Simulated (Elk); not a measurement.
# A series of single points on Ga

System: Ga (P2₁/m, 2 atoms in the cell).
Method: Kohn-Sham DFT of a periodic cell, LDA, APW+lo converged, no spin polarisation (Elk 11.2.3 (patched build)).

The 7 runs differ only in the geometry, by an even scaling of the cell at fixed fractional positions. The structure derives from a Materials Project entry.

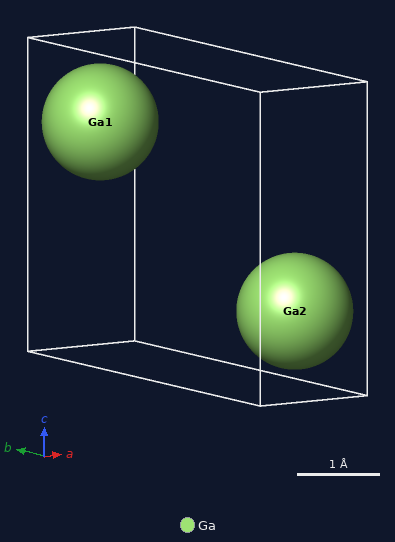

Figure 1. The structure of run 4 (spheres-only view of the cell of the calculation, seen at an oblique angle; atoms are numbered from 1 in the order of the input). An atom can appear more than once, as a periodic image.

**Input of run 4**
```
tasks
  0

xctype
  3

rgkmax
  10.0

gmaxvr
  20.0

lmaxapw
  10

lmaxo
  10

nrmtscf
  1.5

nxlo
  2

lorbcnd
  .true.

nempty
  8

epspot
  1e-06

epsengy
  1e-05

maxscl
  120

stype
  3

swidth
  0.001837466

tforce
  .true.

sppath
  './'

avec
  5.25045679907 0.00000000000 0.00000000000
  0.00000000000 6.20134186126 0.00000000000
  -2.53871684366 0.00000000000 7.54052346565

atoms
  1
  'Ga.in'
  2
  0.1345962700 0.7500000000 0.7701668300   0.000 0.000 0.000
  0.8654037300 0.2500000000 0.2298331700   0.000 0.000 0.000

ngridk
  10 8 7
```

Command:
```bash
OMP_NUM_THREADS=2 elk
```

Lattice vectors (Å) and fractional positions of run 4:
```
   2.778422    0.000000    0.000000
   0.000000    3.281609    0.000000
  -1.343431    0.000000    3.990273
Ga  0.134596  0.750000  0.770167
Ga  0.865404  0.250000  0.229833
```

Run 5 differs from it as follows:
```diff
-  5.25045679907 0.00000000000 0.00000000000
-  0.00000000000 6.20134186126 0.00000000000
-  -2.53871684366 0.00000000000 7.54052346565
+  5.28522904950 0.00000000000 0.00000000000
+  0.00000000000 6.24241154728 0.00000000000
+  -2.55553002801 0.00000000000 7.59046216247
```

**Results, with one run withheld**

```tsv
run	volume per atom (Å³)	free energy per atom, from the lowest run given (meV)
1	17.100	0.70
2	17.463	0.00
3	17.827	2.35
4	18.191	7.35
5	18.555	?
6	18.919	24.24
7	19.283	35.66
```

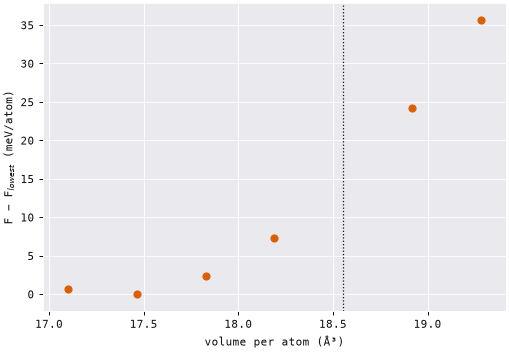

Figure 2. Free energy per atom of the runs given; the dotted line marks run 5.

What should run 5 give?

A cubic polynomial in V^(−2/3) (the Birch–Murnaghan form), fitted to the 6 runs given, misses them by at most 0.02 meV per atom. With x = V^(−2/3) − 0.14504 Å⁻², it reads F = 5.9171 − 2913.5 x + 3.4928e+05 x² + 6.6397e+05 x³ (meV per atom). At run 5 it gives 14.74 meV per atom, and the run itself gives 14.72. The fit has its minimum at 17.358 Å³ per atom, where V d²F/dV² gives 65.3 GPa. Cell shape and fractional positions are held, so this is the stiffness under even scaling; the relaxed bulk modulus wasn't computed.

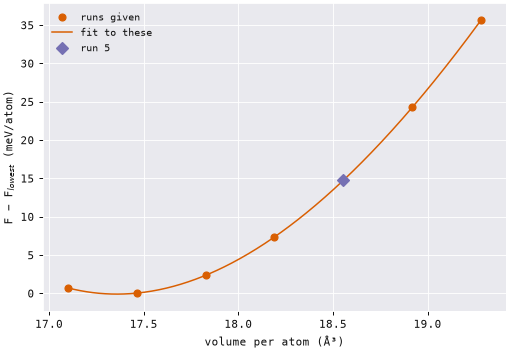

Figure 3. The fit and the withheld run.

**End of the output (run 5)**
```
[...]



Charges :
 core                        :    36.00000000
 valence                     :    26.00000000
 interstitial                :    2.713779830
 muffin-tins (core leakage)
  species : 1 (Ga)
   atom 1                    :    29.64311008     (  0.7727302697E-03)
   atom 2                    :    29.64311008     (  0.7727302697E-03)
 total in muffin-tins        :    59.28622017
 total calculated charge     :    61.99845441
 total charge                :    62.00000000
 error                       :   0.1545585419E-02

┌──────────────────────────────┐
│ Self-consistent loop stopped │
└──────────────────────────────┘

Warning : core states of species 1 leak from the muffin-tin :   0.7727302697E-03

Wrote STATE.OUT

Forces :
 species :    1 (Ga)
  atom :    1
   Hellmann-Feynman          :    -0.00772928    0.00000000   -0.09336310
   IBS                       :     0.00746716    0.00000000    0.09226514
   total force               :    -0.00026213    0.00000000   -0.00109796
   total magnitude           :     0.00112882
  atom :    2
   Hellmann-Feynman          :     0.00772928    0.00000000    0.09336310
   IBS                       :    -0.00746716    0.00000000   -0.09226514
   total force               :     0.00026213    0.00000000    0.00109796
   total magnitude           :     0.00112882
```

Warnings of the run: core states of species 1 leak from the muffin-tin.

Timing: 7 timed runs behind this (LDA equation of state; inputs of 2 atoms) took 4.2 to 4.5 min of wall time each (median 4.3 min), on 2 threads of Arm Neoverse V1. The hosts were shared, so the times are rough.
